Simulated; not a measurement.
The input:

```
crystal:
  lattice:
    - [3.7846844813, 0.0, 0.0]
    - [0.0, 3.7846844813, 0.0]
    - [0.0, 0.0, 3.7846844813]
  atoms:
    - { symbol: Rb, position: [0.0, 0.0, 0.0] }
    - { symbol: Cl, position: [0.5, 0.5, 0.5] }
basis:
  ecutwfc: 420
kpoints:
  mp_grid: { grid: [6, 6, 6] }
hamiltonian:
  xc: lda
scf:
  occupations: { method: gaussian, width: 0.01 }
  n_extra_bands: 12
output:
  eigenvalues: true
  optics: { e_range: [0, 14], sigma: 0.1, nscf_kmesh: { grid: [10, 10, 10] } }
checkpoint:
  read: start.run
  write: ck
  compress: false
  write_wavefunctions: false
  write_every: 100000
```

What does the optical spectrum look like?

The smallest direct gap is 5.18 eV; the absorption coefficient reaches a twentieth of its peak at about 6.0 eV, so absorption builds up slowly above the gap. The most prominent peaks of the absorption coefficient lie at 8.2 eV (10) and 10.3 eV (19), heights in 10⁵ cm⁻¹. All three diagonal components agree, so the response is isotropic. It doesn't absorb visible light: direct transitions start above 3.2 eV, in the ultraviolet.

Independent particles: no excitons or local fields.

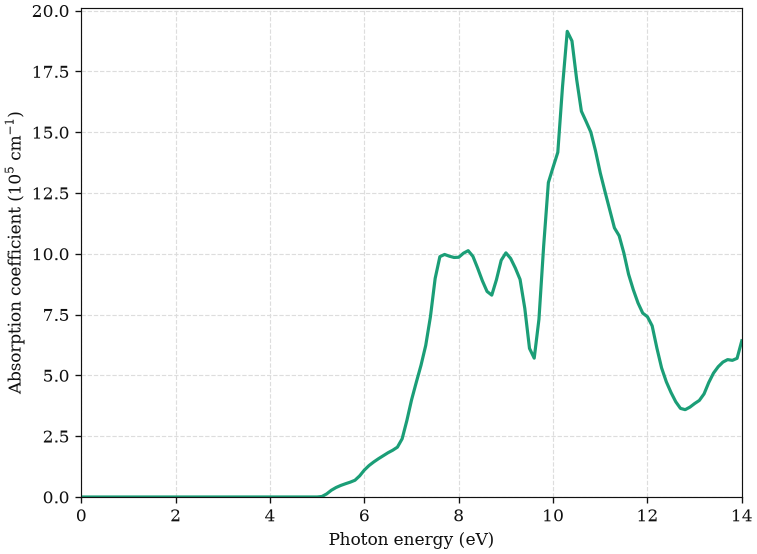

Optical absorption coefficient from interband transitions, 10×10×10 mesh, 0.1 eV broadening.

The run behind this (2 atoms in its input, 2 SCF iterations) took 16 s (wall time) on one thread (processor not recorded). The program was a development build.
